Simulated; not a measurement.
**MoSe$_{2}$: band-structure calculation (part 1 of 2)**

MoSe$_{2}$ (P6₃/mmc, 6 atoms in the cell), computed with DFT HSE06, scalar-relativistic, plane waves, PAW, no spin polarisation (unnamed code).

The structure derives from an entry of the Crystallography Open Database. Figures and captions count atoms from 1; the log counts them from 0 in places.

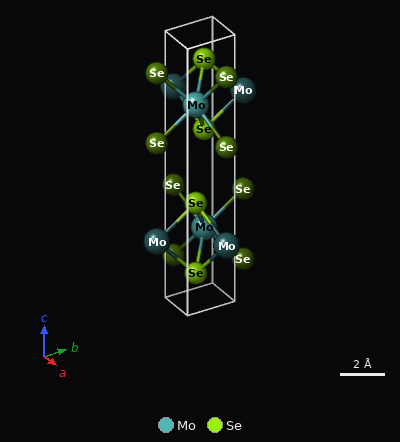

The structure (ball-and-stick view of the cell of the calculation, seen slightly off an axis; neighbours outside the cell are drawn fainter).

## Input file
```yaml
crystal:
  lattice:
    - [3.2767018242, 0.0, 0.0]
    - [-1.6383509121, 2.8377070204, 0.0]
    - [0.0, 0.0, 12.7315159699]
  atoms:
    - { symbol: Mo, position: [0.3333333333, 0.6666666667, 0.25] }
    - { symbol: Mo, position: [0.6666666667, 0.3333333333, 0.75] }
    - { symbol: Se, position: [0.3333333333, 0.6666666667, 0.6184947881] }
    - { symbol: Se, position: [0.6666666667, 0.3333333333, 0.1184947881] }
    - { symbol: Se, position: [0.3333333333, 0.6666666667, 0.8815052119] }
    - { symbol: Se, position: [0.6666666667, 0.3333333333, 0.3815052119] }
basis:
  ecutwfc: 420
kpoints:
  mp_grid: { grid: [9, 9, 2] }
  band_path:
    path:
      - [[0.0, 0.0, 0.0], [0.5, 0.0, 0.0], [0.33333333, 0.33333333, 0.0], [0.0, 0.0, 0.0], [0.0, 0.0, 0.5], [0.5, 0.0, 0.5], [0.33333333, 0.33333333, 0.5], [0.0, 0.0, 0.5]]
      - [[0.5, 0.0, 0.5], [0.5, 0.0, 0.0]]
      - [[0.33333333, 0.33333333, 0.5], [0.33333333, 0.33333333, 0.0]]
    npoints: 4
hamiltonian:
  xc: hse06
scf:
  occupations: { method: gaussian, width: 0.02 }
output:
  forces: true
  stress: true
  eigenvalues: true
  populations: true
  dos: { projected: true, de: 0.02 }
  bader: false
```

Hardware: 4 threads of Arm Neoverse V1, 24 GiB of memory available, shared host.

Command:
```bash
dft run input.yaml --threads 4 --pin off --max-ram 10240MiB --backend cpu --events-out ev --progress --plain --runs-dir out
```

## What the program printed
```
Warning: output.stress: scf.convergence.dr2_threshold = 1e-7 eV (the SCF's general default) is looser than the 6e-10 eV advised for a printed stress (1e-10 eV for each atom of the cell: 6). What an SCF threshold leaves in a stress goes as its square root, and in the free energy as the threshold itself, and one threshold admits the most on a small cell: of the crystals measured, under no hybrid functional and no lock of the moments, on runs that ended without the residual-converged pass, on stresses that held no estimate of that error, the worst erred by over 100 MPa in a component at 1e-7 eV an atom and by under 5 at 1e-10. Set scf.convergence.dr2_threshold to 6e-10 eV or tighter. The threshold is an SCF's pass mark: one that does not reach it within its budget of iterations ends unconverged, or closes short of it on a stop that the run arms, and scf.convergence.dr2_threshold's page says what that costs each kind of run
Warning: output.stress: scf.exx.energy_threshold = 1e-6 eV is looser than the 6e-8 eV advised for a stress under a hybrid functional (1e-8 eV for each atom of the cell: 6). Every SCF of the exchange loop can meet its threshold on dr2 while the loop round them stops early: no threshold on dr2 bounds what that leaves in the stress. Set scf.exx.energy_threshold to 6e-8 eV or tighter. The threshold is the loop's pass mark: a loop that does not reach it within its budget of cycles ends unconverged, and scf.exx.energy_threshold's page has the law
Engine: dft, aarch64-unknown-linux-gnu
Pseudopotentials: kind: paw
Pseudopotential: Mo, paw, valence charge 14, recommended cutoff 420 eV (normal), Mo.paw
Pseudopotential: Se, paw, valence charge 16, recommended cutoff 420 eV (normal), Se.paw
Functional definition: HSE06
  parameter a = 0.25
  parameter omega = 0.11/bohr
  exchange = pbe_x - a*pbe_x_sr(omega) + a*exact_x_sr(omega)
  correlation = pbe_c
Crystal: 6 atoms, lattice volume = 118.382 Å³
Basis set: ecut = 420 eV, 2347 PW (Γ), exchange–correlation on 48×48×180 points (8 copies of the dense FFT grid, shifted against one another)
Bands: 56, of which v1, the nominal top of the filled ones, is band 46 counted from 1 (45 counted from 0)
Symmetry: 24 space group operations
Space group: P63/mmc (ITA 194), of the structure as read, at distance tolerance 4.9e-5 Å
k-points: 24 of 162
Non-local potential: Mo, projectors of the file, l = 0: 3, l = 1: 2, l = 2: 2, l = 3: 1
Non-local potential: Se, projectors of the file, l = 0: 2, l = 1: 2, l = 2: 3, l = 3: 1
PAW form: soft (Blöchl's): semilocal exchange-correlation on the pseudo side does not see the compensation charge
PAW frozen core: Mo, regenerated for the run's functional, and the local potential with it (the file was generated under x = pbe(κ = 0.804, μ = 0.2195149727645171), c = pbe(β = 0.06672455060314922))
PAW frozen core: Se, regenerated for the run's functional, and the local potential with it (the file was generated under x = pbe(κ = 0.804, μ = 0.2195149727645171), c = pbe(β = 0.06672455060314922))
PAW one-centre angular grid: Mo, 590 points (default); XC on 64 Gauss nodes
PAW one-centre angular grid: Se, 590 points (default); XC on 64 Gauss nodes
Initial density: superposition of atomic densities (neutral atoms: chi_scale 0, normalization atom), corrected by the library's trained network
Initial wavefunctions: pseudopotential atomic-orbital guess
Functional: x = pbe(κ = 0.804, μ = 0.2195149727645171), c = pbe(β = 0.06672455060314922), warm-up for x = pbe(κ = 0.804, μ = 0.2195149727645171) + 0.25 (exact − pbe) at short range (hse, ω = 0.20786987370883472 Å⁻¹), c = pbe(β = 0.06672455060314922); HSE06 as pw.x's `hse` composes it (authors' and Libxc's form: `xc: wpbeh`)
SCF iter   1: F=—  HF=-31792.288719 eV  |F-HF|=—  |Δ(HF+E_count)|=         —  Δρ=5.44e-3  dr2=2.45e-2  ethr=1.77e-3  ⟨swp⟩=6.4  Hψ=5083  notcnv=0
preconditioner: auto → none  [insulator: Δε(μ)=0.854 eV  Ē_g=8.656 eV  σ=0.020 eV  W_gap=1.00  n_scr=40 (ndim 8)  ℏωp=20.5 eV  f_vac=0.033  D(μ)=0.00/eV (n_scr^D=0)]
SCF iter   2: F=—  HF=-31792.312442 eV  |F-HF|=—  |Δ(HF+E_count)|=   2.37e-2  Δρ=6.25e-3  dr2=1.37e-1  ethr=2.67e-5  ⟨swp⟩=4.5  Hψ=3698  notcnv=0  defer=1
SCF iter   3: F=—  HF=-31792.297234 eV  |F-HF|=—  |Δ(HF+E_count)|=   1.52e-2  Δρ=2.45e-3  dr2=6.81e-3  ethr=2.67e-5  ⟨swp⟩=4.3  Hψ=3396  notcnv=0
iter 4 solved again at ethr=1.64e-7 eV; its pass at ethr=7.41e-6 eV (dr2=1.51e-4 eV) is discarded
SCF iter   4: F=—  HF=-31792.298887 eV  |F-HF|=—  |Δ(HF+E_count)|=   1.65e-3  Δρ=4.89e-4  dr2=1.37e-4  ethr=1.64e-7  ⟨swp⟩=3.0  Hψ=5334  notcnv=0
eigensolver tolerance schedule: the retry pair's looser diagonalisation over-reported the residual by 0.10 of it (diagonalisation noise at 0.11 of the residual, at the tolerance the schedule requests for it); recorded, not acted on — ethr = c·dr2/N_el stays at c = 1.0e-1
SCF iter   5: F=-31792.298998 eV  HF=-31792.298997 eV  |F-HF|=8.80e-7  |Δ(HF+E_count)|=   1.11e-4  Δρ=4.83e-5  dr2=1.23e-6  ethr=1.49e-7  ⟨swp⟩=3.0  Hψ=2788  notcnv=0
SCF 1 stopped early in 5 iterations: F = -31792.298998 eV  dr2 = 1.23e-6
  greatest PAW one-centre occupation: 1.000 electrons in one spin orbital (limit 2), on the Se atom at site 5 (counted from 0), in its partial waves of l = 2
Initial density: handed on by an earlier stage of this run
Initial wavefunctions: those handed on with the density
Functional: x = pbe(κ = 0.804, μ = 0.2195149727645171) + 0.25 (exact − pbe) at short range (hse, ω = 0.20786987370883472 Å⁻¹), c = pbe(β = 0.06672455060314922); HSE06 as pw.x's `hse` composes it (authors' and Libxc's form: `xc: wpbeh`)
Exchange kernel: α = 0.2500, screened, ω = 0.2079 Å⁻¹, Wigner–Seitz truncation, v(0) = 1046.9077 eV·Å³, q-mesh 9×9×2, nearest image of the exchange supercell L = 25.46 Å, pair-density grid 15×15×60, without the augmentation charges, whose exchange is taken in its separable form by FFT convolution over the k-point mesh (sized by the pseudopotential files, 20×20×90 at the most), smooth part of the exact exchange by density-matrix convolution
Frozen-core exchange: fock
SCF iter   1: F=—  HF=-31802.284689 eV  |F-HF|=—  |Δ(HF+E_count)|=         —  Δρ=1.25e-2  dr2=4.41e-1  ethr=1.34e-8  ⟨swp⟩=10.6  Hψ=7568  notcnv=0
preconditioner: auto → none  [insulator: Δε(μ)=1.298 eV  Ē_g=10.030 eV  σ=0.020 eV  W_gap=1.00  n_scr=40 (ndim 8)  ℏωp=20.5 eV  f_vac=0.029  D(μ)=0.00/eV (n_scr^D=0)]
SCF iter   2: F=—  HF=-31802.473218 eV  |F-HF|=—  |Δ(HF+E_count)|=   1.89e-1  Δρ=2.21e-2  dr2=1.94e0  ethr=1.34e-8  ⟨swp⟩=6.0  Hψ=6722  notcnv=0  recentre
SCF iter   3: F=—  HF=-31802.206378 eV  |F-HF|=—  |Δ(HF+E_count)|=   2.67e-1  Δρ=4.35e-3  dr2=3.70e-2  ethr=1.34e-8  ⟨swp⟩=6.0  Hψ=6653  notcnv=0
SCF iter   4: F=—  HF=-31802.216375 eV  |F-HF|=—  |Δ(HF+E_count)|=   1.00e-2  Δρ=1.88e-3  dr2=5.74e-3  ethr=1.34e-8  ⟨swp⟩=5.0  Hψ=5358  notcnv=0
SCF iter   5: F=—  HF=-31802.215230 eV  |F-HF|=—  |Δ(HF+E_count)|=   1.15e-3  Δρ=6.16e-4  dr2=5.18e-4  ethr=1.34e-8  ⟨swp⟩=4.2  Hψ=4921  notcnv=0
SCF iter   6: F=—  HF=-31802.216572 eV  |F-HF|=—  |Δ(HF+E_count)|=   1.34e-3  Δρ=6.62e-4  dr2=1.48e-3  ethr=1.34e-8  ⟨swp⟩=4.0  Hψ=4225  notcnv=0
SCF iter   7: F=-31802.216350 eV  HF=-31802.216351 eV  |F-HF|=1.08e-6  |Δ(HF+E_count)|=   2.22e-4  Δρ=3.30e-5  dr2=2.53e-6  ethr=1.34e-8  ⟨swp⟩=4.0  Hψ=3991  notcnv=0
SCF 2 stopped early in 7 iterations: F = -31802.216350 eV  dr2 = 2.53e-6
  Residual-converged pass: ⟨swp⟩=3.2  Hψ=3495  notcnv=0  max |occ|·‖R‖ = 6.4e-6 eV (tolerance 6.7e-6 eV)  dr2=2.52e-6  dr2_onsite=8.89e-8  max |Δocc| = 0.0e0
  greatest PAW one-centre occupation: 1.000 electrons in one spin orbital (limit 2), on the Se atom at site 4 (counted from 0), in its partial waves of l = 2
hybrid outer 1: dexx = +2.252e-2 eV, tail = 2.05e-4 eV
Exchange kernel: α = 0.2500, screened, ω = 0.2079 Å⁻¹, Wigner–Seitz truncation, v(0) = 1046.9077 eV·Å³, q-mesh 9×9×2, nearest image of the exchange supercell L = 25.46 Å, pair-density grid 15×15×60, without the augmentation charges, whose exchange is taken in its separable form by FFT convolution over the k-point mesh (sized by the pseudopotential files, 20×20×90 at the most), smooth part of the exact exchange by density-matrix convolution
Frozen-core exchange: fock
SCF iter   1: F=—  HF=-31802.217017 eV  |F-HF|=—  |Δ(HF+E_count)|=         —  Δρ=6.05e-5  dr2=2.62e-6  ethr=1.12e-6  ⟨swp⟩=4.2  Hψ=2780  notcnv=0
preconditioner: auto → none  [insulator: Δε(μ)=1.343 eV  Ē_g=9.947 eV  σ=0.020 eV  W_gap=1.00  n_scr=40 (ndim 8)  ℏωp=20.5 eV  f_vac=0.031  D(μ)=0.00/eV (n_scr^D=0)]
SCF iter   2: F=—  HF=-31802.217020 eV  |F-HF|=—  |Δ(HF+E_count)|=   3.18e-6  Δρ=2.84e-5  dr2=5.86e-7  ethr=2.63e-9  ⟨swp⟩=4.0  Hψ=4100  notcnv=0
SCF iter   3: F=—  HF=-31802.217020 eV  |F-HF|=—  |Δ(HF+E_count)|=   1.32e-7  Δρ=9.48e-6  dr2=2.02e-7  ethr=4.25e-10  ⟨swp⟩=3.0  Hψ=3111  notcnv=0
SCF iter   4: F=—  HF=-31802.217021 eV  |F-HF|=—  |Δ(HF+E_count)|=   1.01e-6  Δρ=6.63e-6  dr2=4.29e-8  ethr=3.34e-11  ⟨swp⟩=4.3  Hψ=4705  notcnv=0
SCF iter   5: F=—  HF=-31802.217021 eV  |F-HF|=—  |Δ(HF+E_count)|=   1.29e-8  Δρ=1.13e-6  dr2=5.62e-9  ethr=3.34e-11  ⟨swp⟩=3.0  Hψ=2798  notcnv=0
SCF iter   6: F=-31802.217021 eV  HF=-31802.217021 eV  |F-HF|=1.21e-9  |Δ(HF+E_count)|=   2.58e-8  Δρ=1.59e-6  dr2=2.02e-9  ethr=1.73e-12 (applied; sched 1.36e-12)  ⟨swp⟩=4.4  Hψ=3470  notcnv=0
SCF 3 converged in 6 iterations: F = -31802.217021 eV  dr2 = 2.02e-9
  Residual-converged pass: ⟨swp⟩=3.0  Hψ=2822  notcnv=0  max |occ|·‖R‖ = 7.5e-7 eV (tolerance 7.7e-7 eV)  dr2=2.01e-9  dr2_onsite=5.86e-10  max |Δocc| = 0.0e0
hybrid outer 2: dexx = +1.604e-6 eV, tail = 6.71e-8 eV, Δε = 1.38e-3 eV (about 4.94e-5 eV left of the loop's levels), ΔF = 1.13e-2 eV/Å (tail 1.86e-3)
Exchange kernel: α = 0.2500, screened, ω = 0.2079 Å⁻¹, Wigner–Seitz truncation, v(0) = 1046.9077 eV·Å³, q-mesh 9×9×2, nearest image of the exchange supercell L = 25.46 Å, pair-density grid 15×15×60, without the augmentation charges, whose exchange is taken in its separable form by FFT convolution over the k-point mesh (sized by the pseudopotential files, 20×20×90 at the most), smooth part of the exact exchange by density-matrix convolution
Frozen-core exchange: fock
SCF iter   1: F=—  HF=-31802.217022 eV  |F-HF|=—  |Δ(HF+E_count)|=         —  Δρ=3.22e-6  dr2=5.58e-9  ethr=3.64e-10  ⟨swp⟩=6.4  Hψ=3127  notcnv=0
SCF iter   2: F=-31802.217022 eV  HF=-31802.217022 eV  |F-HF|=1.53e-10  |Δ(HF+E_count)|=   1.75e-9  Δρ=8.35e-7  dr2=4.09e-10  ethr=5.72e-12  ⟨swp⟩=4.0  Hψ=3651  notcnv=0
SCF 4 converged in 2 iterations: F = -31802.217022 eV  dr2 = 4.09e-10
  Residual-converged pass: ⟨swp⟩=2.7  Hψ=2318  notcnv=0  max |occ|·‖R‖ = 1.2e-6 eV (tolerance 1.2e-6 eV)  dr2=4.08e-10  dr2_onsite=1.77e-10  max |Δocc| = 0.0e0
```
